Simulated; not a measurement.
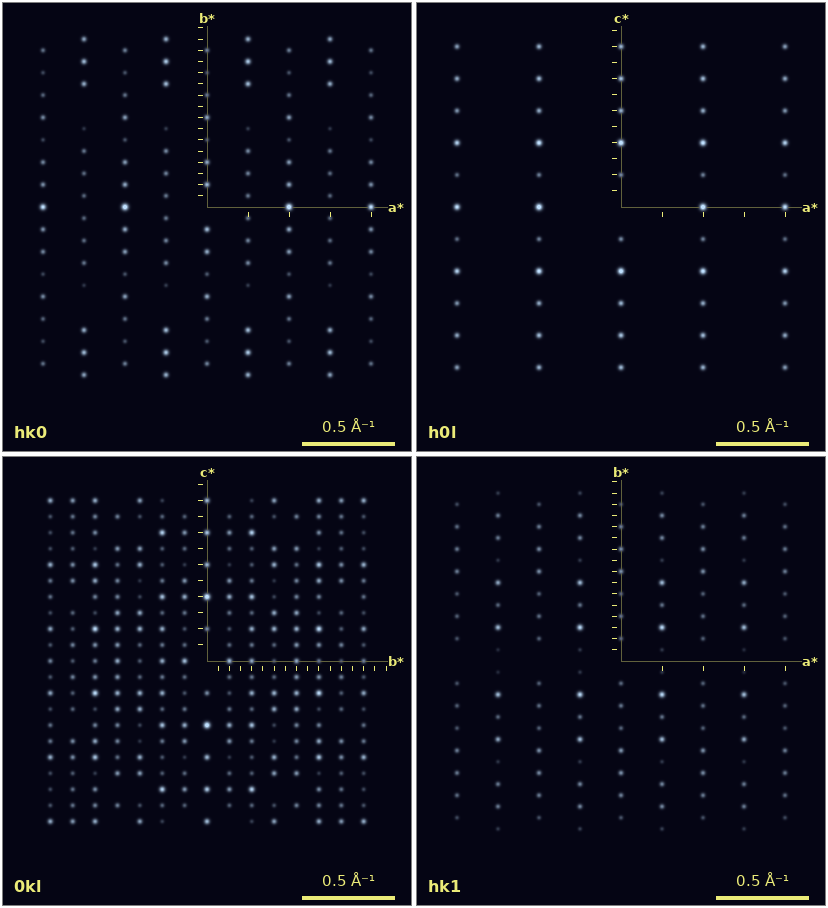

Simulated precession-type sections (X-rays; kinematic intensities, B = 0.5 Å²). The ticks mark integer indices of the conventional cell.

The compound is CsCeHgSe3. Structure: the end point of a relaxation with the program, DFT, PAW plane waves, pbe.

What cell do the layers give?

a* = 0.224, b* = 0.061, c* = 0.088 Å⁻¹; the cell is orthorhombic with a = 4.46 Å, b = 16.32 Å, c = 11.39 Å.

Which reflection conditions do the layers show?

Reflections are present only under these conditions. hkl: h + k = 2n; hk0: h + k = 2n; h0l: h = 2n, l = 2n; 0kl: k = 2n; h00: h = 2n; 0k0: k = 2n; 00l: l = 2n. The lattice is C-centred (C). A few very weak reflections are below the display threshold.

Which space groups fit?

The intensities have Laue symmetry mmm (the hk0 layer shows 2mm, hk1 shows 2mm). With these conditions the candidates are Cmc2_1 (No. 36), C2cm (No. 40), Cmcm (No. 63) (symbols for these axes; some are non-standard settings). Diffraction geometry alone does not choose among them; the structure has Cmcm.

Cost: the run behind this (12 atoms in its input) took 4.3 min of wall time on 2 threads of Arm Neoverse V1, with a peak memory of 1.2 GiB. Launch command: `dft run input.yaml --threads 2 --pin off --max-ram 2560MiB --backend cpu --events-out ev --progress --plain --runs-dir out`. The host was shared with other jobs. The program was a development build.
